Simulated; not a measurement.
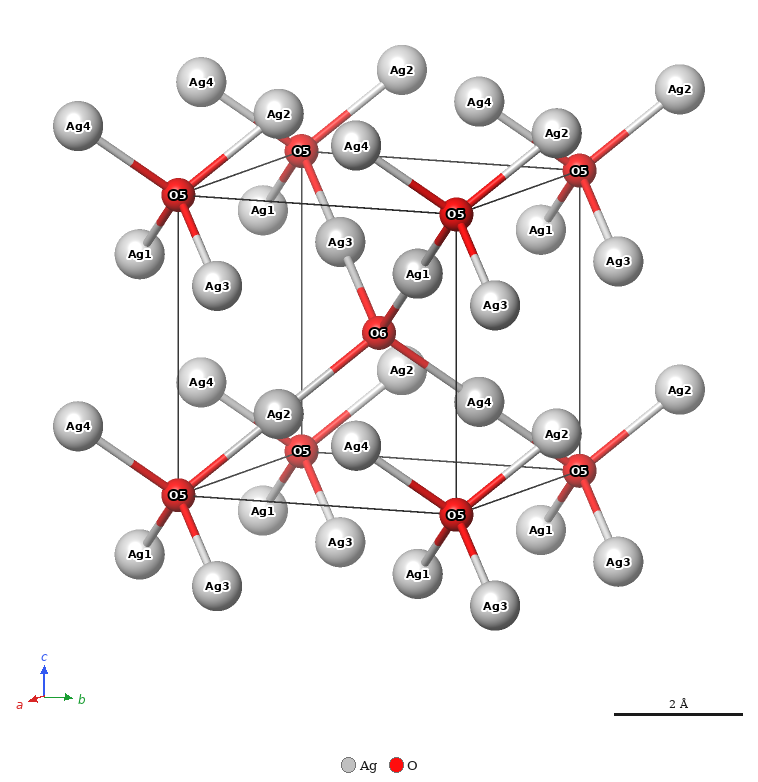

Figure 1. The structure (ball-and-stick view of the cell of the calculation, seen slightly off an axis; neighbours outside the cell are drawn fainter; atoms are numbered from 1 in the order of the input). Near neighbours in the crystal (not all of them lie inside the picture): Ag has 2 O at 2.06 Å; O has 4 Ag at 2.06 Å.

**Ag$_{2}$O: single-point calculation**

- system: Ag$_{2}$O (Pn-3m, 6 atoms in the cell)
- method: DFT, r2SCAN, plane waves, PAW, no spin polarisation

The structure derives from an entry of the Crystallography Open Database. Figures and captions count atoms from 1; the log counts them from 0 in places.

**Output**
```
Engine: dft, aarch64-unknown-linux-gnu
Pseudopotentials: kind: paw
Pseudopotential: Ag, paw, valence charge 19, recommended cutoff 500 eV (meta_gga), Ag.paw
Pseudopotential: O, paw, valence charge 6, recommended cutoff 500 eV (meta_gga), O.paw
Functional definition: r2SCAN
  parameter k0 = 0.174
  parameter k1 = 0.065
  parameter a1 = 4.9479
  exchange = r2scan_x(k0 = k0, k1 = k1, a1 = a1)
  correlation = r2scan_c
Crystal: 6 atoms, lattice volume = 107.604 Å³
Basis set: ecut = 500 eV, 2777 PW (Γ), exchange–correlation on 144×144×144 points (64 copies of the dense FFT grid, shifted against one another)
Bands: 50, of which v1, the nominal top of the filled ones, is band 44 counted from 1 (43 counted from 0)
Symmetry: 48 space group operations
Space group: Pn-3m (ITA 224), of the structure as read, at distance tolerance 4.8e-5 Å
k-points: 10 of 216
Non-local potential: Ag, projectors of the file, l = 0: 3, l = 1: 2, l = 2: 2, l = 3: 1
Non-local potential: O, projectors of the file, l = 0: 2, l = 1: 2, l = 2: 1
PAW form: soft (Blöchl's): semilocal exchange-correlation on the pseudo side does not see the compensation charge
PAW frozen core: Ag, regenerated for the run's functional (the file was generated under x = pbe(κ = 0.804, μ = 0.2195149727645171), c = pbe(β = 0.06672455060314922))
PAW frozen core: O, regenerated for the run's functional (the file was generated under x = pbe(κ = 0.804, μ = 0.2195149727645171), c = pbe(β = 0.06672455060314922))
PAW one-centre angular grid: Ag, 590 points (default); XC on 160 Gauss nodes
PAW one-centre angular grid: O, 302 points (default); XC on 160 Gauss nodes
Initial density: superposition of atomic densities (neutral atoms: chi_scale 0, normalization atom), corrected by the library's trained network
Initial wavefunctions: pseudopotential atomic-orbital guess
Functional: x = r2scan, c = r2scan; τ floored in thin density (d = 2e-4 eV/Å³)
SCF iter   1: F=—  HF=-31548.606275 eV  |F-HF|=—  |Δ(HF+E_count)|=         —  Δρ=9.28e-3  dr2=8.10e-2  dr2_τ=1.26e-1  ethr=1.77e-3  ⟨swp⟩=6.1  Hψ=1617  notcnv=0  defer=2
preconditioner: auto → Resta (q_TF=auto, 2.638 Å⁻¹)  ε∞=9.4  [insulator: Δε(μ)=0.556 eV  Ē_g=9.219 eV  σ=0.050 eV  W_gap=1.00  n_scr=26 (ndim 8)  ℏωp=26.8 eV  f_vac=0.043  D(μ)=0.00/eV (n_scr^D=0)  ε∞_Penn≈9.4]
SCF iter   2: F=—  HF=-31548.631854 eV  |F-HF|=—  |Δ(HF+E_count)|=   2.56e-2  Δρ=4.85e-3  dr2=1.29e-2  dr2_τ=2.52e-3  ethr=9.20e-5  ⟨swp⟩=2.0  Hψ=913  notcnv=0  defer=17
SCF iter   3: F=—  HF=-31548.632188 eV  |F-HF|=—  |Δ(HF+E_count)|=   3.34e-4  Δρ=1.65e-3  dr2=2.34e-3  dr2_τ=1.30e-4  ethr=1.46e-5  ⟨swp⟩=1.0  Hψ=483  notcnv=0  defer=17
SCF iter   4: F=—  HF=-31548.631977 eV  |F-HF|=—  |Δ(HF+E_count)|=   2.10e-4  Δρ=3.23e-4  dr2=8.06e-5  dr2_τ=1.15e-5  ethr=2.66e-6  ⟨swp⟩=2.4  Hψ=730  notcnv=0  defer=17
SCF iter   5: F=—  HF=-31548.632037 eV  |F-HF|=—  |Δ(HF+E_count)|=   5.94e-5  Δρ=1.73e-4  dr2=1.94e-5  dr2_τ=4.17e-6  ethr=9.16e-8  ⟨swp⟩=2.0  Hψ=763  notcnv=0  defer=17
SCF iter   6: F=—  HF=-31548.632044 eV  |F-HF|=—  |Δ(HF+E_count)|=   6.81e-6  Δρ=4.04e-5  dr2=1.76e-6  dr2_τ=2.17e-7  ethr=2.21e-8  ⟨swp⟩=2.0  Hψ=763  notcnv=0  defer=17
SCF iter   7: F=—  HF=-31548.632044 eV  |F-HF|=—  |Δ(HF+E_count)|=   2.06e-7  Δρ=1.17e-5  dr2=1.14e-7  dr2_τ=1.38e-8  ethr=2.00e-9  ⟨swp⟩=2.0  Hψ=763  notcnv=0  defer=17
SCF iter   8: F=-31548.632044 eV  HF=-31548.632044 eV  |F-HF|=3.64e-12  |Δ(HF+E_count)|=   2.06e-8  Δρ=2.44e-6  dr2=5.15e-9  dr2_τ=2.32e-10  ethr=1.14e-10  ⟨swp⟩=4.0  Hψ=1430  notcnv=0
SCF 1 converged in 8 iterations: F = -31548.632044 eV  dr2 = 5.15e-9
  greatest PAW one-centre occupation: 1.001 electrons in one spin orbital (limit 2), on the Ag atom at site 3 (counted from 0), in its partial waves of l = 1
SCF converged after 8 iterations
Free energy (F): -31548.632044 eV
Harris-Foulkes:  -31548.632044 eV  (|F-HF|=3.64e-12)
Internal energy: -31548.632044 eV  (E = F + TS)
E sigma→0 (E₀):  -31548.632044 eV
Fermi energy:    10.481767 eV
--- Per-component energies (eV) ---
  E_band       = -1448.899925
  E_kinetic    = 2458.961640
  E_local      = -11805.540298  (includes V_loc(G=0)·N_el)
  E_nonlocal   = 426.888586
  E_hartree    = 5211.302726
  E_xc         = -854.180171
  E_vxc        = -1254.011546  (∫ρ·V_xc dr)
  E_paw        = -16012.133669  (= ΣΔE_a)
  E_vpaw       = -1786.835499  (= ΣTr[D̂ρ^β])
  E_aug_tail   = 0.002214  (compensation charges beyond the density's cutoff)
  E_vtau       = 89.032059  (kinetic-family band-sum trace: ∫τ·v_τ [+ j·A + Jᵃ·Aᵃ] dr)
  E_ewald      = -10971.831947
  E_core_change = -2.101125  (= ΣΔE_core)
  E_smearing   = -0.000000  (= −TS)
  E_closure    = -0.000000  (closes the sum)
  Σ components = -31548.632044   (vs F -31548.632044, Δ=0.00e0)
--- Forces (eV/Å), atoms counted from 1 ---
  atom   1  Ag     0.00000000     0.00000000    -0.00000000
  atom   2  Ag     0.00000000     0.00000000    -0.00000000
  atom   3  Ag     0.00000000    -0.00000000     0.00000000
  atom   4  Ag     0.00000000    -0.00000000     0.00000000
  atom   5  O      0.00000000     0.00000000     0.00000000
  atom   6  O     -0.00000000    -0.00000000    -0.00000000
  max |Σ_I F_I| component: 7.45e-28 eV/Å
--- Stress (GPa, compression-positive) ---
        0.012794      -0.000000      -0.000000
       -0.000000       0.012794       0.000000
        0.000000       0.000000       0.012794
  P = ⅓ Tr σ = 0.0128 GPa (0.128 kbar)
```

The run was set up as follows.

**The input**
```yaml
crystal:
  lattice:
    - [4.7563710627, 0.0, 0.0]
    - [0.0, 4.7563710627, 0.0]
    - [0.0, 0.0, 4.7563710627]
  atoms:
    - { symbol: Ag, position: [0.75, 0.75, 0.75] }
    - { symbol: Ag, position: [0.75, 0.25, 0.25] }
    - { symbol: Ag, position: [0.25, 0.25, 0.75] }
    - { symbol: Ag, position: [0.25, 0.75, 0.25] }
    - { symbol: O, position: [0.0, 0.0, 0.0] }
    - { symbol: O, position: [0.5, 0.5, 0.5] }
basis:
  ecutwfc: 500
  ecutrho_ratio: 4
kpoints:
  mp_grid: { grid: [6, 6, 6], shift: [0.5, 0.5, 0.5] }
hamiltonian:
  xc: r2scan
scf:
  occupations: { method: gaussian, width: 0.05 }
output:
  forces: true
  stress: true
```

Launched with:
```bash
dft run input.yaml --threads 4 --pin off --max-ram 7168MiB --backend cpu --events-out ev --progress --plain --runs-dir out
```

**Key numbers**

```csv
quantity,value
outcome,converged
space group (tolerance 0.01 Å),Pn-3m (224)
electrons treated,88
free energy,−31548.6320 eV
Fermi energy,10.482 eV
pressure,0.01 GPa
largest force (length of the vector),under 0.001 eV/Å
hardware,"4 threads of Arm Neoverse V2, 24 GiB of memory available, shared host"
wall time,1.8 s (CPU time 6.5 s)
peak memory,0.6 GiB
```

Settings noted for this run: kpoints.mp_grid.shift = [0.5, 0.5, 0.5].
